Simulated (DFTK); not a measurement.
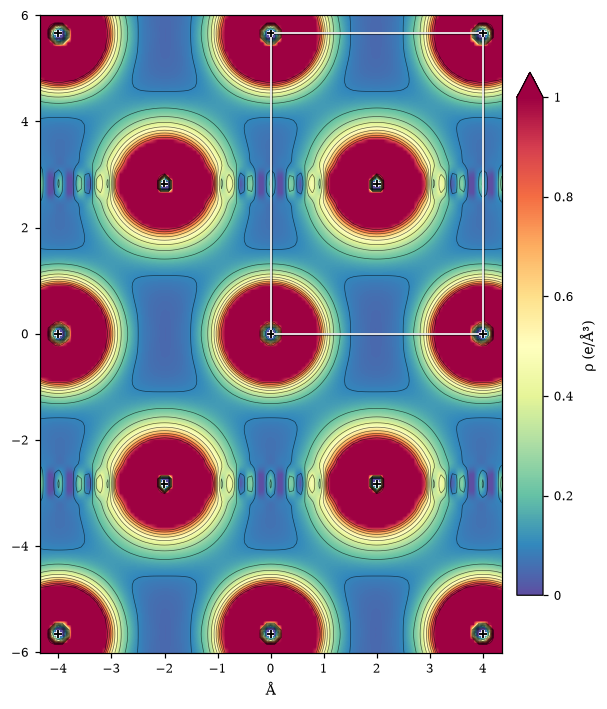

The valence electron density on a plane through atoms (crosses mark nuclei in the plane).

Level of theory: Kohn-Sham DFT of a periodic cell, PBE, dojo.nc.sr.PBE.v0_4_1.standard.upf in DFTK.

Candidates:
A. Pd, a = 3.89 Å, b = 3.89 Å, c = 3.89 Å, α = 90.00°, β = 90.00°, γ = 90.00°. Space group Fm-3m.
B. TePb, a = 4.00 Å, b = 4.00 Å, c = 4.00 Å, α = 90.00°, β = 90.00°, γ = 90.00°. Space group Pm-3m; a structure from a database of computed crystals, not necessarily the ambient phase.
C. ZrS2, a = 3.69 Å, b = 3.69 Å, c = 6.04 Å, α = 90.00°, β = 90.00°, γ = 120.00°. Space group P-3m1; a structure from a database of computed crystals, not necessarily the ambient phase.

Which candidate gave the map?

Answer. Candidate B: TePb on the (011̄) plane of the conventional cell, which holds Pb and Te. Te–Pb (3.47 Å): ρ is about 0.14 e/Å³ halfway.

Timing: 3 timed runs behind this (PBE single point) needed 61 s to 4.2 min of wall time each, on one thread of various Intel Xeon processors. Launch command: `julia --threads=1 run.jl`. The hosts were shared, so the times are rough.
